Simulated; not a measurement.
# Calculations on MoP

Part 1: Relaxation

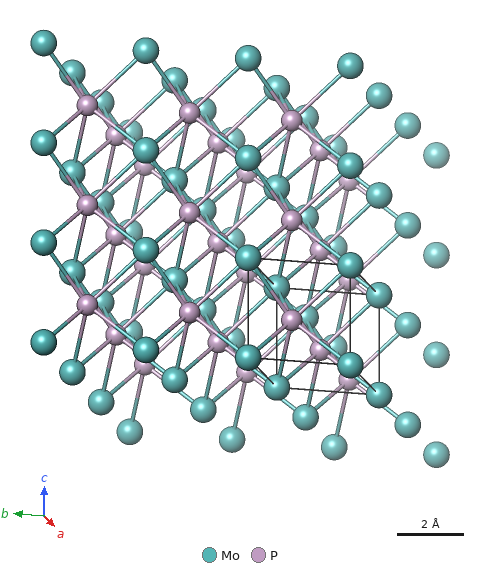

Starting structure of a crystal of MoP (set up in P-6m2). The picture is a ball-and-stick view of the cell of the calculation, repeated 3 × 3 × 3 with one cell outlined, seen from a free direction.

These are results of DFT PBE, scalar-relativistic, plane waves, PAW, not measurements.

Input file:
```yaml
crystal:
  lattice:
    - [3.2230000535, 0.0, 0.0]
    - [-1.6115000268, 2.7911999227, 0.0]
    - [0.0, 0.0, 3.191]
  atoms:
    - { symbol: Mo, position: [0.0, 0.0, 0.0] }
    - { symbol: P, position: [0.3333333333, 0.6666666667, 0.5] }
basis:
  ecutwfc: 420
kpoints:
  mp_grid: { grid: [18, 18, 14] }
hamiltonian:
  xc: pbe
scf:
  occupations: { method: gaussian, width: 0.1 }
output:
  forces: true
  stress: true
  eigenvalues: true
  write_density: true
  write_potential: true
  elf: true
  volumetric_format: npy
relax:
  adjacent_minimum: "off"
  f_tol: 0.005
  max_steps: 80
  cell: { stress_tol: 0.05 }
```

Launched with:
```bash
dft run input.yaml --threads 1 --pin off --max-ram 2560MiB --backend cpu --events-out ev --progress --plain --runs-dir out
```

Q: Where does the relaxation end?

A: The atoms keep their places relative to the cell (all moves are under 0.005 Å). Cell: a = b 3.223 → 3.241 Å (+0.6 %), c 3.191 → 3.195 Å (+0.1 %). Volume +1.3 %. Among the contacts that change: Mo1–P2 2.451 → 2.460 Å. The space group stays P-6m2 (No. 187). Over 2 accepted moves (3 points after the start) the energy falls by 1.5 meV per atom. All forces vanish by symmetry, so only the cell relaxes. Pressure: 2.69 GPa at the start and −0.01 GPa at the end. The SCF was repeated once at an unchanged geometry on a basis and grid sized afresh for the cell, which shifted the energy by less than 0.05 meV per atom at most. The run took 120 s on 1 thread of Intel(R) Xeon(R) Processor @ 2.50GHz (Skylake/Cascade Lake), on a shared host, peak memory 0.47 GiB.

Part 2: Relaxation

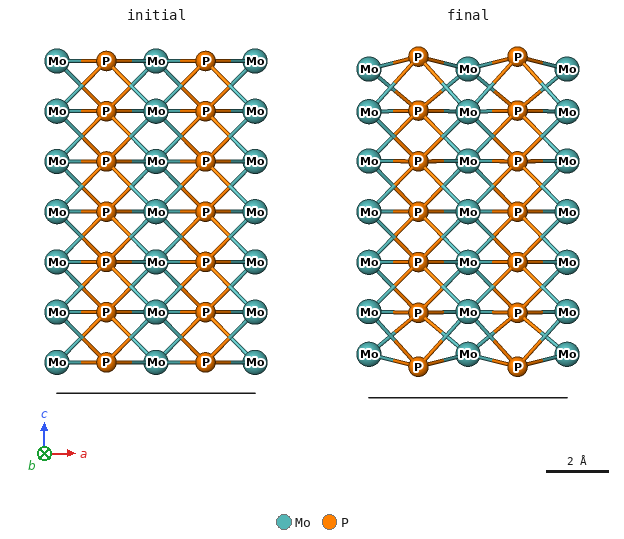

The structure of a slab of composition MoP (cut from the P-6m2 phase) before (left) and after (right) a relaxation, at one scale.

Style: ball-and-stick. Shown: the 2 × 1 repeat of the cell, outlined in the plane, without the vacuum, along the b axis.

Case: (1 1 0) slab, atoms relaxed. The slab is the (1 1 0) face of MoP.

Theory: DFT PBE, scalar-relativistic, plane waves, PAW. (plane-wave cutoff 420 eV; k-point mesh 11 × 6 × 1; occupations gaussian; smearing width 0.1 eV; no spin polarisation; dipole correction; atoms relaxed in a fixed cell; force threshold 0.02 eV/Å; at most 60 steps)

**Describe what moved and what it gained.**

The energy falls by 0.594 eV per cell of the calculation in 5 accepted moves (6 points after the start). Largest force component: 1.7 eV/Å at the start, 0.0064 eV/Å at the end. The line search rejected the trial step at point 4 of the run, counted from 0. The largest moves relative to the layer's centre, 0.30 Å, are those of Mo atoms. By element the largest moves are Mo 0.30 Å, P 0.17 Å. The cell stays as it was. Some distances before and after: Mo–Mo 3.241 → 2.936 Å, Mo–Mo 3.241 → 2.973 Å, Mo–P 2.460 → 2.376 Å, Mo–P 2.460 → 2.514 Å. Bond angles that change, for instance: P–Mo–P 135.3° → 152.4°, Mo–P–Mo 135.3° → 121.9°, Mo–P–Mo 82.4° → 72.5°. The run took 23 min on 1 thread of Intel(R) Xeon(R) Processor @ 2.50GHz (Skylake/Cascade Lake), with other jobs on the host, peak memory 1 GiB.

Part 3: A change

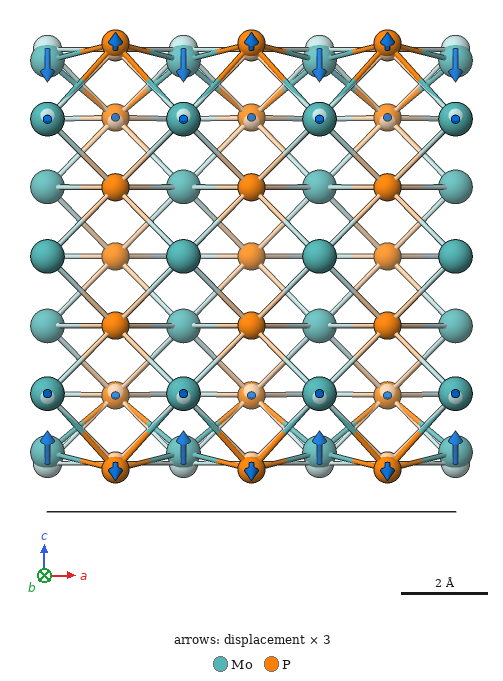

A (1 1 0) slab of MoP as cut from the relaxed bulk, drawn pale, and a changed version of it, drawn solid. The blue arrows show how the atoms are displaced, magnified 3 times. Style: ball-and-stick. Shown: the 3 × 1 repeat of the cell, outlined in the plane, without the vacuum, along the b axis.

All numbers below come from an electronic-structure code, DFT PBE, scalar-relativistic, plane waves, PAW. (plane-wave cutoff 420 eV; occupations gaussian; smearing width 0.1 eV; no spin polarisation) The k-mesh is chosen for each cell (11×6×21, 11×6×1).

> Describe the change and its computed effect.

The atoms of the slab are relaxed at the bulk's in-plane cell. The surface energy (mean of the two faces) falls from 2.65 to 2.39 J/m². The top spacing, between the MoP and MoP planes, goes from 1.62 to 1.56 Å (−3.9 %), the bottom one (MoP to MoP) from 1.62 to 1.56 Å (−3.9 %). The top plane rumples by 0.40 Å. The lattice vectors keep their values. The largest moves relative to the layer's centre, 0.30 Å, are those of Mo atoms. By element the largest moves are Mo 0.30 Å, P 0.17 Å. Near-neighbour distances before and after: Mo–P 2.460 → 2.376 to 2.514 Å.
